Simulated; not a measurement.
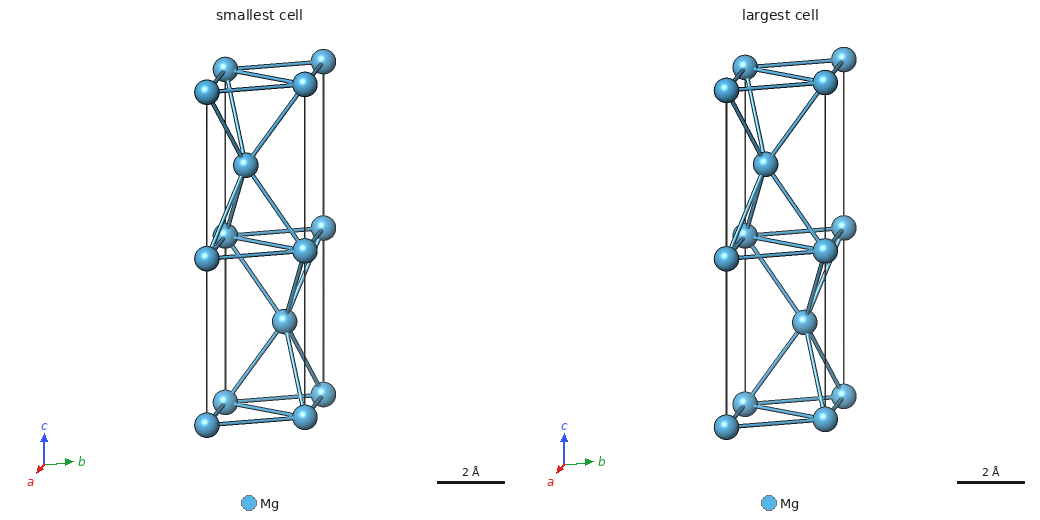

Mg, double hexagonal close-packed (α-La type), space group P6₃/mmc (No. 194), relaxed (cell and atoms, zero pressure) with five choices of dispersion term on top of r2SCAN; the smallest and the largest of the relaxed conventional cells are drawn to one scale (sticks follow a distance rule). The start was a structure listed in the Materials Project.

Alike in all runs: unnamed code; functional r2SCAN; potentials built-in PAW; cutoff 500 eV; k mesh 10 × 10 × 3 on the run's cell of 4 atoms; occupations fermi-dirac, width 0.05 eV; no spin polarisation; no spin-orbit coupling. All runs are metallic.

```tsv
level	volume (Å³/atom)	a (Å)	c (Å)
D3(BJ)-ATM	22.27	3.151	10.358
D3(BJ)	22.12	3.147	10.319
rVV10	?	?	?
none	22.72	3.171	10.439
D4	22.61	3.167	10.410
```

### What does rVV10 give?

Volume 22.61 Å³/atom; a 3.167 Å; c 10.410 Å. That is level with D4 in volume.

### Order the levels by the relaxed volume, smallest first.

D3(BJ) (22.12 Å³/atom), D3(BJ)-ATM (22.27 Å³/atom), D4 and rVV10 (22.61 Å³/atom), none (22.72 Å³/atom). Rows within a few tenths of a per cent can't be told apart.

Caveat: the plane-wave basis is chosen anew once the cell has moved, so the energies of steps on either side of that aren't comparable; the potentials were made with another functional, which shifts all volumes alike; pairwise dispersion terms can overbind metals strongly.

Cost: 5 timed runs behind this (inputs of 4 atoms) took 22 to 36 s of wall time each (median 24 s), on 2 threads of Arm Neoverse V1. Of these: r2SCAN+D3(BJ) cell relaxation, 22 s; r2SCAN+D4 cell relaxation, 22 s; r2SCAN cell relaxation, 27 s. The times give a sense of scale, and aren't a controlled comparison. The hosts were shared, so the times are rough. The program was a development build.
